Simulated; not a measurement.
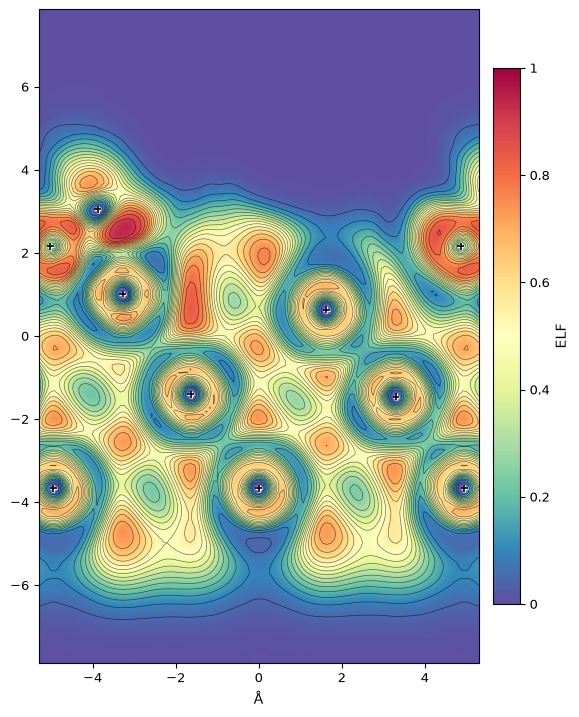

The electron localisation function on a plane through atoms (crosses mark nuclei in the plane).

Level of theory: DFT PBE+D3(BJ), scalar-relativistic, plane waves, PAW.

Candidates:
A. Ti12H2CO (slab), a = 5.71 Å, b = 5.71 Å, c = 22.66 Å, α = 90.00°, β = 90.00°, γ = 120.00°. Computed without spin polarisation.
B. MoS2, a = 3.15 Å, b = 3.15 Å, c = 12.09 Å, α = 90.00°, β = 90.00°, γ = 120.00°. Space group P6₃/mmc; computed without spin polarisation.
C. Ti (slab), a = 5.71 Å, b = 5.71 Å, c = 20.66 Å, α = 90.00°, β = 90.00°, γ = 120.00°. Computed without spin polarisation.

> Which system is this?

Candidate A: Ti12H2CO on the (110) plane of the calculation cell, a cut from vacuum to vacuum, which holds Ti, C and O. C–O (1.45 Å): the ELF peaks at about 0.85 between the atoms. Ti–C (2.13 Å): the ELF peaks at about 0.85 in the valence shell of C, 0.7 Å from its nucleus, and is about 0.35 at the midpoint.

Wall times: PBE+D3(BJ) single point (6 atoms), 94 s on one thread; PBE+D3(BJ) relaxation (2 runs, 12 to 16 atoms), 25 s to 5.2 min each on 4 threads. They ran on Arm Neoverse V1 or Arm Neoverse V2. This isn't a like-for-like benchmark. The hosts were shared with other jobs. The program was a development build.
